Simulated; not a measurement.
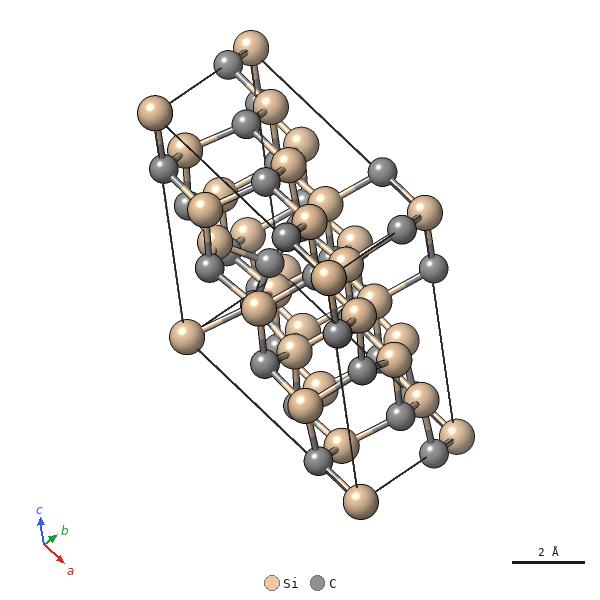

View slightly off an axis, drawn as a ball-and-stick model. The wireframe shows the supercell. The host is SiC, in a cell of 32 sites, and the cell carries a charge of +3.

Question: What kind of defect was put in?

Answer: An interstitial carbon atom. It is bonded to two C and one Si (about 1.4 Å to C, 1.8 Å to Si).

Results below were computed with DFT PBE, scalar-relativistic, plane waves, PAW; the settings were 420 eV cutoff, a 2×2×2 sampling of the Brillouin zone, Gaussian smearing of 0.01 eV, collinear spins.

Question: Does the defective cell carry a moment?

Answer: Yes, a net moment of 1.0 μB per cell in this solution.

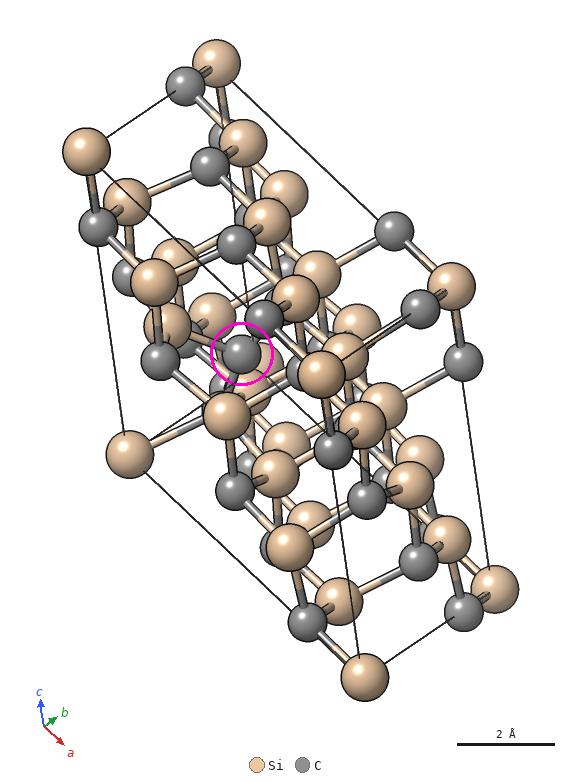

The same cell with a ring at the defect's site.

The atoms were relaxed in the host's cell with the program, DFT PBE, scalar-relativistic, plane waves, PAW.

The PBE relaxation behind this (33 atoms in its input) took 25 s of wall time on 4 threads of AMD EPYC 9R45 (Zen 5), with a peak memory of 1.1 GiB. The machine was shared, so the time is rough. The program was a development build.
